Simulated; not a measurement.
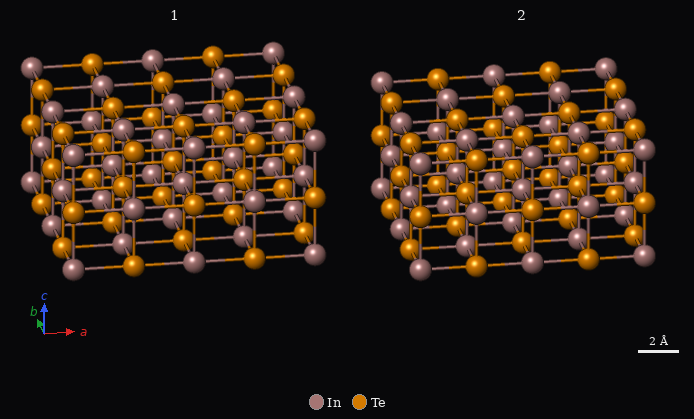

Two geometries of crystalline InTe (set up in Fm-3m) (coarse preliminary run), drawn at one scale. One is the start of a relaxation, the other its converged end. The picture is a ball-and-stick view of the conventional cell (4 times the calculation's cell), repeated 2 × 2 × 1 with one cell outlined, seen from a free direction. Lengths and directions refer to the drawn axes.

Method: DFT r2SCAN, scalar-relativistic, plane waves, PAW. Set-up: plane-wave cutoff 500 eV; k-point mesh 6 × 6 × 6; occupations gaussian; smearing width 0.1 eV; no spin polarisation; cell and atoms relaxed; force threshold 0.05 eV/Å; at most 80 steps.

Q: Which one is relaxed?

A: Structure 1 is the relaxed one. No atom moves by more than 0.005 Å relative to the cell. Cell: a = b = c 5.770 → 6.218 Å (+7.8 %). Volume +25.2 %. Near-neighbour distances that change, for instance: In–Te 2.885 → 3.109 Å. The space group stays Fm-3m (No. 225). Over 3 accepted moves (4 points after the start) the energy falls by 288 meV per atom. All forces vanish by symmetry, so only the cell relaxes. Pressure: 18.60 GPa at the start and 0.26 GPa at the end. At 1 point the geometry stayed and the basis and grid were re-selected for the new cell (energy shift of 1.6 meV per atom at most each time).

Timing: a run of the r2SCAN cell relaxation behind this (2 atoms in its input) took 17 s (wall time) on one thread (processor not recorded). The program was a development build.
